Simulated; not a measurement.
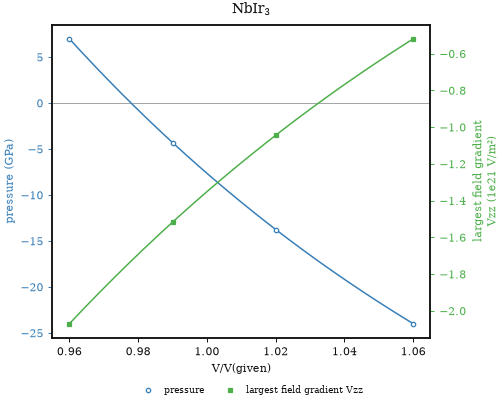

The figure shows the pressure and largest field gradient Vzz against V/V(given) for NbIr₃, space group Pm-3m (No. 221).

Starting cell:
```cif
data_structure
_symmetry_space_group_name_H-M 'P 1'
_symmetry_Int_Tables_number 1
_cell_length_a 3.8900
_cell_length_b 3.8900
_cell_length_c 3.8900
_cell_angle_alpha 90.000
_cell_angle_beta 90.000
_cell_angle_gamma 90.000
_cell_volume 58.86
loop_
_atom_site_label
_atom_site_type_symbol
_atom_site_fract_x
_atom_site_fract_y
_atom_site_fract_z
_atom_site_occupancy
Nb1 Nb 0.00000 0.00000 0.00000 1
Ir1 Ir 0.00000 0.50000 0.50000 1
Ir2 Ir 0.50000 0.00000 0.50000 1
Ir3 Ir 0.50000 0.50000 0.00000 1
```

Method: periodic Kohn-Sham DFT of a crystal at fixed atoms, scaled to the stated factor times the given cell; pressure positive in compression. Level: LDA.

- method: all-electron PAW
- relativity: scalar
- k mesh: 9×9×9
- occupations: Fermi–Dirac
- smearing width: 0.03 eV
- nucleus: Gaussian

V(given) is 14.72 Å³/atom.

How does the pressure vary with V/V(given)?

It falls from 7.0 GPa at V/V(given) 0.96 to −24.0 GPa at 1.06, and changes sign near 0.98.

How does the largest field gradient Vzz vary with V/V(given)?

It rises from −2.070 1e21 V/m² at V/V(given) 0.96 to −0.519 1e21 V/m² at 1.06.

Caveats: field gradient without spin-orbit coupling on heavy atoms; no gap: field gradients move with the k mesh; no spin-orbit coupling on heavy atoms.

Time and hardware: 4 timed runs behind this (inputs of 4 atoms) took 22 to 24 s of wall time each, on one thread of Arm Neoverse V2. Launch command: `dft run input.yaml --threads 1 --pin off --max-ram 4096MiB --backend cpu --events-out ev --progress --plain --runs-dir out`. The hosts were shared, and the program was a development build.
